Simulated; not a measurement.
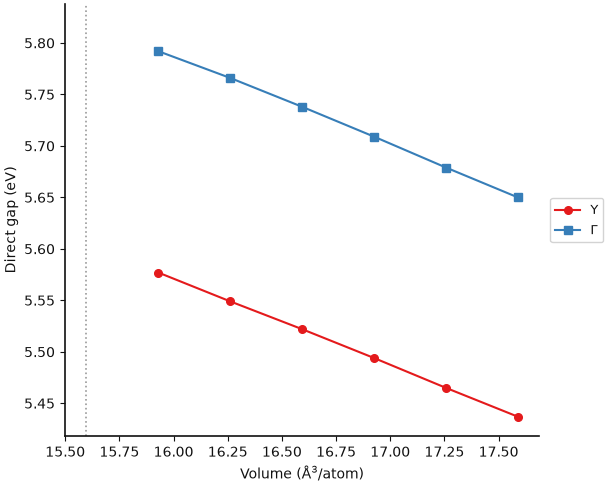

Direct gap at each named k point. In reduced coordinates of the cell that was run, Y is (0, 0, −0.5). One run is left out (dotted line).

System: NaCN, space group Pmmn, 6 atoms in the cell. The cell is scaled at fixed shape and fractional positions. At 16.59 Å³/atom, a = 3.65 Å, b = 5.57 Å, c = 4.89 Å, α = 90.00°, β = 90.00°, γ = 90.00°. PBE, built-in PAW, no spin polarisation, no spin-orbit coupling, 7×5×6 k mesh, 420 eV cutoff.

```
       volume  Y (eV)  Γ (eV)
15.93 Å³/atom    5.58    5.79
16.26 Å³/atom    5.55    5.77
16.59 Å³/atom    5.52    5.74
16.92 Å³/atom    5.49    5.71
17.26 Å³/atom    5.46    5.68
17.59 Å³/atom    5.44    5.65
```

Question: Estimate the values at 15.60 Å³/atom.

Answer: Fits through the other points against the logarithm of the volume give 5.61 eV at Y and 5.83 eV at Γ (straight lines). The run itself gives 5.60 and 5.82 eV, within 0.01 eV of the estimates.

The smallest gap over all k points computed is 5.22, 5.19, 5.16, 5.13, 5.10, 5.07 and 5.03 eV in turn; it lies up to 0.40 eV under the lowest value plotted. LDA, GGA and most meta-GGA functionals understate gaps. The cell comes from a database of computed structures, and whether it is the stable form of this composition wasn't checked. A mesh with an odd division misses points of the zone boundary, where a smaller gap can lie.

Time and hardware: 7 timed runs behind this (PBE single point; inputs of 6 atoms) needed 3.3 to 5.2 s of wall time each (median 4 s), on 2 threads of Arm Neoverse V1. Launch command: `dft run input.yaml --threads 2 --pin off --max-ram 5120MiB --backend cpu --events-out ev --progress --plain --runs-dir out`. The hosts were shared, so the times are rough. The program was a development build.
